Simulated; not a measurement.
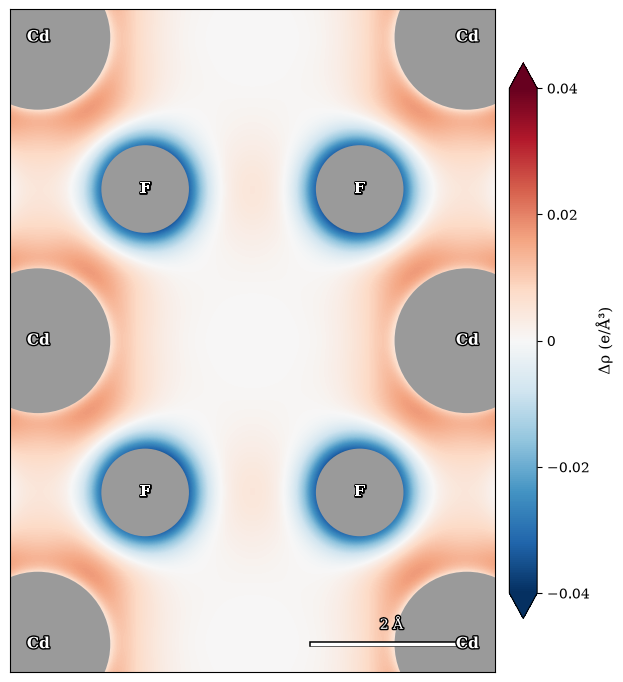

CdF2: difference of two self-consistent densities at the same geometry, ρ(PBEsol) − ρ(r2SCAN), on the (110) plane of the conventional cell. Grey discs cover the cores, where the PAW densities can't be compared. Cores are masked to 0.9 Å (Cd) and 0.6 Å (F).

Space group Fm-3m.

Both runs: unnamed code, scalar-relativistic, plane waves and PAW, cutoffs of 420 and 500 eV, same k-points and PAW files (made with PBE).

Question: What differs between the two levels of theory?

Answer: Against r2SCAN, and outside the masked cores, the largest gain, 0.016 e/Å³, lies 1.1 Å from a cadmium nucleus and 1.2 Å from a fluorine one, and the largest loss lies at the edge of the masked core of F.
Bader charges are Cd +1.53 and F −0.77 e with r2SCAN and Cd +1.46 and F −0.73 e with PBEsol.
At this volume the pressure is 0 GPa with r2SCAN and 0 GPa with PBEsol.
The gap on the mesh is 3.80 eV with r2SCAN and 2.94 eV with PBEsol.

Run times: 30 s (PBEsol) and 37 s (base cell), on 1 thread of Arm Neoverse N1, with other jobs on the host.
